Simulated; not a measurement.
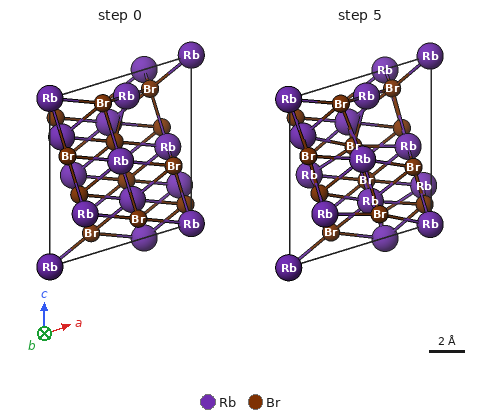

The structure of a defect cell of composition Rb11Br12 (cell charge −1) (started half-way along a vacancy jump, in the symmetry of that start) before (left) and after (right) a relaxation, at one scale.

A ball-and-stick model of the cell of the calculation, reduced to other axes, seen along the b axis. Lengths and directions refer to the drawn axes.

The calculation used an electronic-structure code, DFT PBEsol, scalar-relativistic, plane waves, PAW.

Input file:
```yaml
crystal:
  lattice:
    - [8.1403373425, 4.0701686713, 4.0701686713]
    - [4.0701686713, -4.0701686713, 8.1403373425]
    - [8.1403373425, -4.0701686713, -4.0701686713]
  atoms:
    - { symbol: Rb, position: [0.5, 1.0, 0.5] }
    - { symbol: Rb, position: [0.5833333333, 0.3333333333, 0.25] }
    - { symbol: Rb, position: [0.2916666667, 0.1666666667, 0.125] }
    - { symbol: Rb, position: [0.4166666667, 0.6666666667, 0.75] }
    - { symbol: Rb, position: [0.75, 1.0, 0.75] }
    - { symbol: Rb, position: [0.8333333333, 0.3333333333, 0.5] }
    - { symbol: Rb, position: [0.9166666667, 0.6666666667, 0.25] }
    - { symbol: Rb, position: [0.6666666667, 0.6666666667, 0.0] }
    - { symbol: Rb, position: [1.0, 1.0, 0.0] }
    - { symbol: Rb, position: [0.0833333333, 0.3333333333, 0.75] }
    - { symbol: Rb, position: [0.1666666667, 0.6666666667, 0.5] }
    - { symbol: Br, position: [0.375, 0.0, 0.875] }
    - { symbol: Br, position: [0.625, 0.0, 0.125] }
    - { symbol: Br, position: [0.7083333333, 0.3333333333, 0.875] }
    - { symbol: Br, position: [0.4583333333, 0.3333333333, 0.625] }
    - { symbol: Br, position: [0.5416666667, 0.6666666667, 0.375] }
    - { symbol: Br, position: [0.875, 0.0, 0.375] }
    - { symbol: Br, position: [0.9583333333, 0.3333333333, 0.125] }
    - { symbol: Br, position: [0.0416666667, 0.6666666667, 0.875] }
    - { symbol: Br, position: [0.7916666667, 0.6666666667, 0.625] }
    - { symbol: Br, position: [0.125, 0.0, 0.625] }
    - { symbol: Br, position: [0.2083333333, 0.3333333333, 0.375] }
    - { symbol: Br, position: [0.2916666667, 0.6666666667, 0.125] }
total_charge: -1
basis:
  ecutwfc: 420
kpoints:
  mp_grid: { grid: [2, 2, 2] }
hamiltonian:
  xc: pbesol
scf:
  occupations: { method: gaussian, width: 0.05 }
output:
  forces: true
  stress: true
  eigenvalues: true
relax:
  adjacent_minimum: "off"
  f_tol: 0.02
  max_steps: 60
  escape_saddle: false
```

Launched with:
```bash
dft run input.yaml --threads 4 --pin off --max-ram 9216MiB --backend cpu --events-out ev --progress --plain --runs-dir out
```

### What changed between the two?

The largest moves, 0.29 Å, are those of Rb4, Rb11, Br12 and Br22. Br22 goes along [−1 2 −3]. By element the largest moves are Br 0.29 Å, Rb 0.29 Å. The cell doesn't change. Some distances before and after: Rb3–Br12 2.878 → 3.165 Å, Rb3–Br13 2.878 → 3.149 Å, Rb11–Br15 3.525 → 3.720 Å, Rb10–Br22 3.525 → 3.363 Å. Bond angles that change, for instance: Rb2–Br23–Rb4 109.5° → 106.8°, Rb2–Br23–Rb8 70.5° → 72.6°. Over 4 accepted moves (5 points after the start) the energy falls by 0.805 eV per cell of the calculation. The largest force component goes from 0.94 to 0.0045 eV/Å. 1 step only repeated the SCF at the same geometry.

Limits of the set-up: the cell is charged, on a uniform background, and energies carry no finite-size correction.

The PBEsol relaxation behind this (23 atoms in its input) needed 2 min of wall time on 4 threads of Arm Neoverse N1, with a peak memory of 2.3 GiB. The host was shared with other jobs. The program was a development build.
